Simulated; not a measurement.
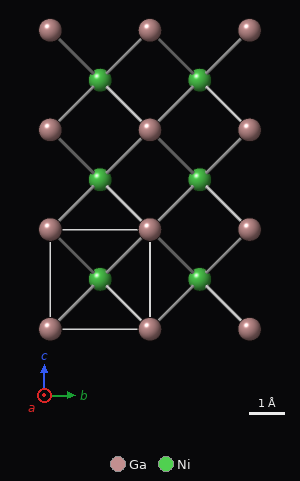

A scan of a crystal of GaNi (Pm-3m): the cell is strained along x and oppositely along y, with the atoms kept at their fractional coordinates. x, y and z are the Cartesian axes of the input. The picture shows the reference cell. Style: ball-and-stick. Shown: the cell of the calculation, repeated 2 × 2 × 3 with one cell outlined, along the a axis.

These are results of DFT PBEsol, scalar-relativistic, plane waves, PAW, not measurements. Set-up: plane-wave cutoff 420 eV; k-point mesh 16 × 16 × 16; occupations gaussian; smearing width 0.15 eV; no spin polarisation. Energies (free energies at the smearing named) are counted from the cell as listed in its source, which wasn't relaxed.

```
CELL_PARAMETERS angstrom
2.88600 0.00000 0.00000
0.00000 2.88600 0.00000
0.00000 0.00000 2.88600
ATOMIC_POSITIONS crystal
Ga 0.00000 0.00000 0.00000
Ni 0.50000 0.50000 0.50000
```

Give the energy at each point (the strain: −0.040, −0.020, 0.000, 0.010, 0.030).

Answer.
```tsv
strain	ΔE (meV/atom)
−0.040	4.20
−0.020	0.96
0.000	0.00
0.010	0.23
0.030	2.29
```

The lowest computed point lies at the strain 0.00 (0.00 meV/atom). At the ends of the scan the energy is 4.20 meV/atom (−0.04) and 2.29 meV/atom (0.03). The unrelaxed reference is under a pressure of −2.3 GPa. The distortion takes the space group from Pm-3m to Pmmm. At the strain −0.04 the cell of the drawing goes a 2.886 → 2.771 Å, b 2.886 → 3.001 Å.

Run times: 5 of the runs behind this (PBEsol single point; inputs of 2 atoms) took 6.1 to 20 s of wall time each (median 18 s), on one thread of Arm Neoverse V1 (where recorded). Some hosts were shared with other jobs. The program was a development build.
